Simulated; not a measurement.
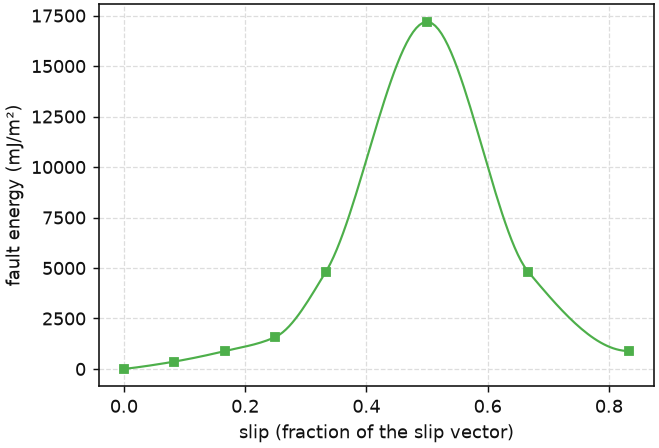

The picture above shows the fault energy against slip for AlCu₃, space group Pmmn (No. 59).

Starting cell:
```
CELL_PARAMETERS angstrom
-4.17564 0.00000 0.00000
0.00000 -5.11832 0.00000
0.00000 0.00000 8.94544
ATOMIC_POSITIONS crystal
Al 0.00000 0.00000 0.08211
Al 0.00000 0.00000 0.58211
Al 0.50000 0.50000 0.91789
Al 0.50000 0.50000 0.41789
Cu 0.00000 0.50000 0.08404
Cu 0.00000 0.50000 0.58404
Cu 0.50000 0.00000 0.91596
Cu 0.50000 0.00000 0.41596
Cu 0.00000 0.74898 0.83195
Cu 0.00000 0.74898 0.33195
Cu 0.00000 0.25102 0.83195
Cu 0.00000 0.25102 0.33195
Cu 0.50000 0.75102 0.16805
Cu 0.50000 0.75102 0.66805
Cu 0.50000 0.24898 0.16805
Cu 0.50000 0.24898 0.66805
```

Computed with an electronic-structure code: rigid slide of a crystal across a plane by tilting cell vector c, one fault a cell, unrelaxed, by plane-wave density functional theory with PAW datasets, free energies less that of the undisturbed cell; scalar-relativistic. Level: PBEsol, no spin polarisation.

wave cutoff 420 eV; k mesh 9×8×5; occupations Gaussian; smearing width 0.15 eV; k shift (0, 0, 0) (mesh steps); start relaxed; height of the cut 0 (fraction of cell vector c); slip vector (1, -1) (multiples of cell vectors a and b).

The points at slip 0.6667 and 0.8333 follow from computed ones by symmetry.

From this curve and the settings, what does the calculation give for the shear traction at the same points?

The shear traction goes from 0 GPa at slip 0.0000 to −8 GPa at 0.8333, not monotonically, with a high of 101 GPa at 0.3333 and a low of −101 GPa at 0.6667.

```json
{"slip (fraction of the slip vector)": "0.0000", "shear traction (GPa)": "0"}
{"slip (fraction of the slip vector)": "0.0833", "shear traction (GPa)": "11"}
{"slip (fraction of the slip vector)": "0.1667", "shear traction (GPa)": "8"}
{"slip (fraction of the slip vector)": "0.2500", "shear traction (GPa)": "26"}
{"slip (fraction of the slip vector)": "0.3333", "shear traction (GPa)": "101"}
{"slip (fraction of the slip vector)": "0.5000", "shear traction (GPa)": "0"}
{"slip (fraction of the slip vector)": "0.6667", "shear traction (GPa)": "-101"}
{"slip (fraction of the slip vector)": "0.8333", "shear traction (GPa)": "-8"}
```

Caveats: atoms far too close at some points of the scan.

Run times: 6 of the runs behind this (PBEsol single point; inputs of 16 atoms) needed 1.8 to 3.7 min of wall time each (median 2.7 min), on 2 threads of Arm Neoverse V1 or Intel Xeon at 2.7 GHz. Launch command: `dft run input.yaml --threads 2 --pin off --max-ram 5120MiB --backend cpu --events-out ev --progress --plain --runs-dir out`. The hosts were shared, and the program was a development build.
